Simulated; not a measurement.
A series of calculations on Al$_{4}$CrGa$_{3}$N$_{8}$

Part 1: Relaxation

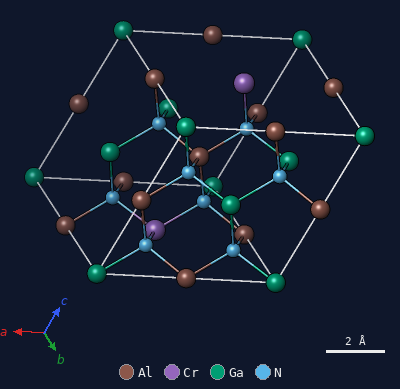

Starting structure of a defect cell of composition Al4CrGa3N8 (coarse preliminary run). The picture is a ball-and-stick view of the cell of the calculation, seen from a free direction.

Case: Cr on a Ga site (a), charge +0, atoms relaxed at the host's cell.

Level of theory: DFT PBE, scalar-relativistic, plane waves, PAW.

Input file:
```yaml
crystal:
  lattice:
    - [3.1682734786, 3.1682734786, -4.4631407452]
    - [-3.1682734786, 3.1682734786, 4.4631407452]
    - [3.1682734786, -3.1682734786, 4.4631407452]
  atoms:
    - { symbol: Al, position: [0.5, 0.5, 0.5] }
    - { symbol: Al, position: [0.5, 0.0, 0.0] }
    - { symbol: Al, position: [0.0, 0.0, 0.5] }
    - { symbol: Al, position: [0.0, 0.5, 0.0] }
    - { symbol: Cr, position: [0.5, 0.5, 0.0], spin: 3.0 }
    - { symbol: Ga, position: [0.5, 0.0, 0.5] }
    - { symbol: Ga, position: [0.0, 0.0, 0.0] }
    - { symbol: Ga, position: [0.0, 0.5, 0.5] }
    - { symbol: "N", position: [0.25, 0.3691374583, 0.6191374583] }
    - { symbol: "N", position: [0.25, 0.8691374583, 0.1191374583] }
    - { symbol: "N", position: [0.75, 0.8691374583, 0.6191374583] }
    - { symbol: "N", position: [0.75, 0.3691374583, 0.1191374583] }
    - { symbol: "N", position: [0.75, 0.3808625417, 0.6308625417] }
    - { symbol: "N", position: [0.75, 0.8808625417, 0.1308625417] }
    - { symbol: "N", position: [0.25, 0.8808625417, 0.6308625417] }
    - { symbol: "N", position: [0.25, 0.3808625417, 0.1308625417] }
  host:
    lattice:
      - [3.1682734786, 0.0, 0.0]
      - [0.0, 3.1682734786, 0.0]
      - [0.0, 0.0, 4.4631407452]
    atoms:
      - { symbol: Al, position: [0.5, 0.5, 0.5] }
      - { symbol: Ga, position: [0.0, 0.0, 0.0] }
      - { symbol: "N", position: [0.5, 0.0, 0.7382749166] }
      - { symbol: "N", position: [0.0, 0.5, 0.2617250834] }
basis:
  ecutwfc: 420
  xc_grid: 2
kpoints:
  mp_grid: { grid: [1, 1, 1], shift: [0.0, 0.0, 0.0] }
hamiltonian:
  xc: pbe
scf:
  occupations: { method: gaussian, width: 0.01 }
output:
  forces: true
  stress: false
  eigenvalues: true
  populations: true
  charged_corrections:
    defect_position: [0.5, 0.5, 0.0]
    epsilon: [[9.6244, 0.0, 0.0], [0.0, 9.6244, 0.0], [0.0, 0.0, 9.6691]]
magnetization:
  spin_polarized: true
relax:
  adjacent_minimum: "off"
  f_tol: 0.025
  max_steps: 45
```

Run as
```bash
dft run input.yaml --threads 4 --pin off --max-ram 8192MiB --backend cpu --events-out ev --progress --plain --runs-dir out
```

Question: Predict the outcome.

Answer: The largest moves, 0.094 Å, are those of N9, N12, N14 and N16. N12 goes along [−2 −1 −3]. By element the largest moves are N 0.094 Å, Al 0.065 Å, Ga 0.055 Å. Cr stays in place. The cell doesn't change. Among the contacts that change: Ga7–N14 1.968 → 2.030 Å, Cr5–N12 1.968 → 1.934 Å, Al1–N11 1.908 → 1.890 Å, Ga7–N10 1.968 → 1.955 Å. Among the angles between lasting bonds that change: N9–Cr5–N12 107.2° → 102.0°, Al2–N12–Al4 112.3° → 116.1°, Al2–N10–Al4 112.3° → 109.0°. Over 4 geometry steps the energy falls by 0.212 eV per cell of the calculation. Largest force component: 0.83 eV/Å at the start, 0.0054 eV/Å at the end. The run took 4.6 s on 4 threads of Arm Neoverse V2, on a shared host, peak memory 0.45 GiB.

After the run, drawn alike:

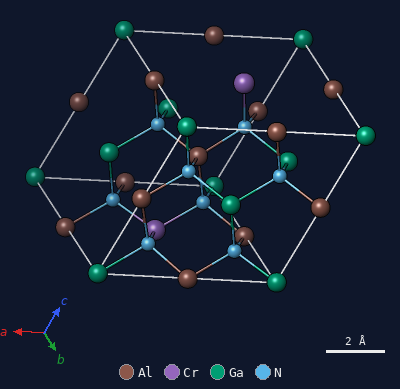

Limits of the set-up: the periodic images lie only 6.3 Å apart, so the values are limited by the cell's size.

Part 2: Relaxation

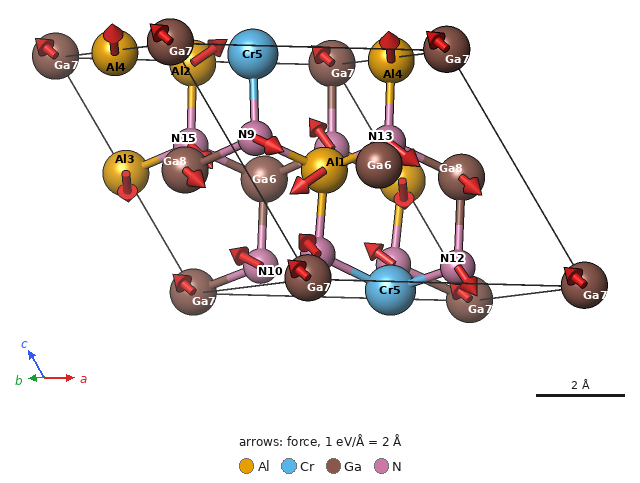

Starting geometry of a defect cell of composition Al₄CrGa₃N₈ (cell charge −1) (coarse preliminary run) with the computed forces as red arrows. Style: ball-and-stick. Shown: the cell of the calculation, from a free direction.

Case: Cr on a Ga site (a), charge -1, atoms relaxed at the host's cell, started again with a moment of 2 muB.

Theory: DFT PBE, scalar-relativistic, plane waves, PAW.

Input
```yaml
crystal:
  lattice:
    - [3.1682734786, 3.1682734786, -4.4631407452]
    - [-3.1682734786, 3.1682734786, 4.4631407452]
    - [3.1682734786, -3.1682734786, 4.4631407452]
  atoms:
    - { symbol: Al, position: [0.5181078604, 0.5090539302, 0.5090539302] }
    - { symbol: Al, position: [0.4818921396, -0.0090539302, -0.0090539302] }
    - { symbol: Al, position: [0.0, -0.0090539302, 0.5090539302] }
    - { symbol: Al, position: [0.0, 0.5090539302, -0.0090539302] }
    - { symbol: Cr, position: [0.5, 0.5, 0.0], spin: 2.0 }
    - { symbol: Ga, position: [0.5, 0.0, 0.5] }
    - { symbol: Ga, position: [0.0, 0.0066071618, 0.0066071618] }
    - { symbol: Ga, position: [0.0, 0.4933928382, 0.4933928382] }
    - { symbol: "N", position: [0.2659981918, 0.3620436505, 0.6280418423] }
    - { symbol: "N", position: [0.2438208401, 0.8728801217, 0.1167009617] }
    - { symbol: "N", position: [0.7561791599, 0.8728801217, 0.6290592816] }
    - { symbol: "N", position: [0.7340018082, 0.3620436505, 0.0960454587] }
    - { symbol: "N", position: [0.7561791599, 0.3832990383, 0.6271198783] }
    - { symbol: "N", position: [0.7340018082, 0.8719581577, 0.1379563495] }
    - { symbol: "N", position: [0.2438208401, 0.8709407184, 0.6271198783] }
    - { symbol: "N", position: [0.2659981918, 0.4039545413, 0.1379563495] }
  host:
    lattice:
      - [3.1682734786, 0.0, 0.0]
      - [0.0, 3.1682734786, 0.0]
      - [0.0, 0.0, 4.4631407452]
    atoms:
      - { symbol: Al, position: [0.5, 0.5, 0.5] }
      - { symbol: Ga, position: [0.0, 0.0, 0.0] }
      - { symbol: "N", position: [0.5, 0.0, 0.7382749166] }
      - { symbol: "N", position: [0.0, 0.5, 0.2617250834] }
total_charge: -1
basis:
  ecutwfc: 420
  xc_grid: 2
kpoints:
  mp_grid: { grid: [1, 1, 1], shift: [0.0, 0.0, 0.0] }
hamiltonian:
  xc: pbe
scf:
  occupations: { method: gaussian, width: 0.01 }
output:
  forces: true
  stress: false
  eigenvalues: true
  populations: true
  charged_corrections:
    defect_position: [0.5, 0.5, 0.0]
    epsilon: [[9.6244, 0.0, 0.0], [0.0, 9.6244, 0.0], [0.0, 0.0, 9.6691]]
magnetization:
  spin_polarized: true
relax:
  adjacent_minimum: "off"
  f_tol: 0.025
  max_steps: 45
```

Run as
```bash
dft run input.yaml --threads 4 --pin off --max-ram 8192MiB --backend cpu --events-out ev --progress --plain --runs-dir out
```

Q: Is this structure relaxed? If not, where do the atoms go?

A: It isn't relaxed: the largest force vector, on Al atoms, is 0.53 eV/Å. The final displacements follow the starting forces only in part (cosine between the two patterns 0.64). After 3 accepted moves (4 points after the start) the energy has fallen by 0.138 eV per cell of the calculation. The largest force component goes from 0.49 to 0.013 eV/Å. The line search rejected the trial step at point 3 of the run, counted from 0. The largest moves, 0.095 Å, are those of Ga7 and Ga8. Ga7 goes along [0 1 1]. Largest moves by element: Ga 0.095 Å, N 0.070 Å, Al 0.020 Å. Cr stays in place. The cell stays as it was. Some distances before and after: Al1–N11 1.880 → 1.903 Å, Al1–N16 1.923 → 1.905 Å, Cr5–N12 1.927 → 1.943 Å, Ga7–N10 1.952 → 1.945 Å. Among the angles between lasting bonds that change: N10–Ga6–N11 110.1° → 114.1°, N9–Cr5–N12 100.6° → 96.7°, Al2–N12–Al4 117.2° → 120.7°. The run took 5.1 s on 4 threads of Arm Neoverse V2 (shared host), peak memory 0.45 GiB.

Limits of the set-up: the periodic images lie only 6.3 Å apart, so the values are limited by the cell's size; the cell is charged, on a uniform background, and energies carry no finite-size correction.

Part 3: Defect

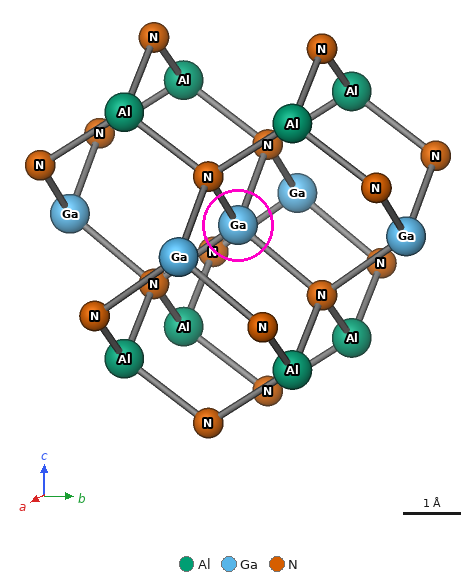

Perfect AlGaN2. A ball-and-stick model of the atoms within 3.8 Å of one point, seen slightly off an axis.

The calculation used an electronic-structure code, DFT PBE, scalar-relativistic, plane waves, PAW. Settings: plane-wave cutoff 420 eV; k-point mesh 1 × 1 × 1; occupations gaussian; smearing width 0.01 eV; collinear spin. The cell is small and the k-mesh coarse, so the numbers are rough. A uniform background neutralises the charged cell. The axes drawn are those of the host's conventional cell.

A gallium atom is replaced by chromium at the ringed place, in charge state +1. The supercell has 16 sites, and the atoms are relaxed at the host's cell.

> How do the neighbours respond?

In the host the Ga atom has 4 N at 1.97 Å; the Cr atom ends with 4 N at 1.89 Å. Of the host's atoms, a nitrogen atom moves furthest from its site, by 0.09 Å. The cell's net moment is 2.00 μB.

The relaxed defect, seen from the same direction:

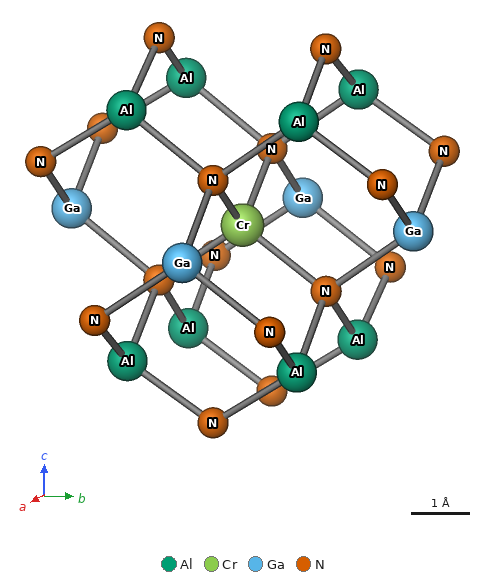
